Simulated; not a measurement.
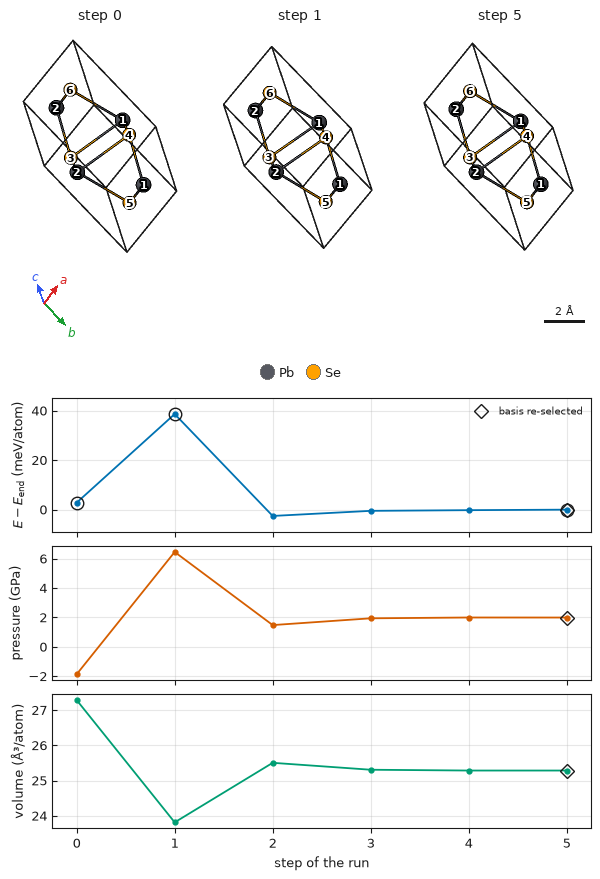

Frames of a relaxation of a crystal of PbSe2 (set up in I4/mcm), marked on the history of the run. Style: ball-and-stick. Shown: the cell of the calculation, from a free direction.

The run lets cell and atoms move.

All numbers below come from an electronic-structure code, Kohn-Sham DFT of a periodic cell, PBEsol, built-in PAW.

Input file:
```yaml
crystal:
  lattice:
    - [-3.23863296, 3.23863296, 3.90219629]
    - [3.23863296, -3.23863296, 3.90219629]
    - [3.23863296, 3.23863296, -3.90219629]
  atoms:
    - { symbol: Pb, position: [0.75, 0.75, 0.0] }
    - { symbol: Pb, position: [0.25, 0.25, 0.0] }
    - { symbol: Se, position: [0.129816735, 0.370183265, 0.5] }
    - { symbol: Se, position: [0.870183265, 0.629816735, 0.5] }
    - { symbol: Se, position: [0.370183265, 0.870183265, 0.24036653] }
    - { symbol: Se, position: [0.629816735, 0.129816735, 0.75963347] }
hamiltonian:
  xc: pbesol
  pseudopotentials: { kind: paw }
kpoints:
  mp_grid: { grid: [6, 6, 6] }
scf:
  occupations: { method: fermi_dirac, width: 0.05 }
output:
  forces: true
  stress: true
  eigenvalues: true
relax:
  f_tol: 0.01
  max_steps: 40
  cell: { stress_tol: 0.05, p_target: 2.0 }
```

Launched with:
```bash
dft run input.yaml --threads 2 --pin off --max-ram 5632MiB --backend cpu --events-out ev --progress --plain --runs-dir out
```

**Describe the path.**

Over 4 accepted moves (5 points after the start) the energy falls by 2.8 meV per atom. With the target pressure of 2 GPa, the enthalpy E + pV changes by −27.8 meV per atom. The largest force component goes from 0.12 to 0.00015 eV/Å. The pressure goes from −1.86 to 2.00 GPa. At 1 point the geometry stayed and the basis and grid were re-selected for the new cell (energy shift of 0.2 meV per atom at most each time). The largest moves relative to the cell, 0.029 Å, are those of Se3, Se4, Se5 and Se6. Se4 goes along [−1 1 0]. Pb stays in place. Cell: a = b = c 6.017 → 5.865 Å (−2.5 %), γ 99.1° → 99.3°. Volume −7.3 %. Among the contacts that change: Pb1–Se3 3.204 → 3.113 Å. The space group stays I4/mcm (No. 140). The run took 54 s on 2 threads of Arm Neoverse V1 (shared host), peak memory 0.6 GiB. Energy changes below include the shifts from bases selected anew. From step 0 to 1: Se atoms move most (0.05 Å), volume −12.7 %, energy +35.8 meV per atom. From step 1 to 5: Se atoms move most (0.03 Å), volume +6.2 %, energy −38.7 meV per atom.

| step | E − E(0), meV/atom | largest force component, eV/Å | pressure, GPa | volume, Å³/atom | note |
| --- | --- | --- | --- | --- | --- |
| 0 | 0.00 | 0.1242 | -1.86 | 27.286 |  |
| 1 | 35.83 | 0.0362 | 6.46 | 23.814 |  |
| 2 | -5.37 | 0.0138 | 1.48 | 25.505 |  |
| 3 | -3.31 | 0.0015 | 1.94 | 25.308 |  |
| 4 | -3.03 | 0.0001 | 2.00 | 25.286 |  |
| 5 | -2.83 | 0.0001 | 2.00 | 25.286 | same geometry, new basis |
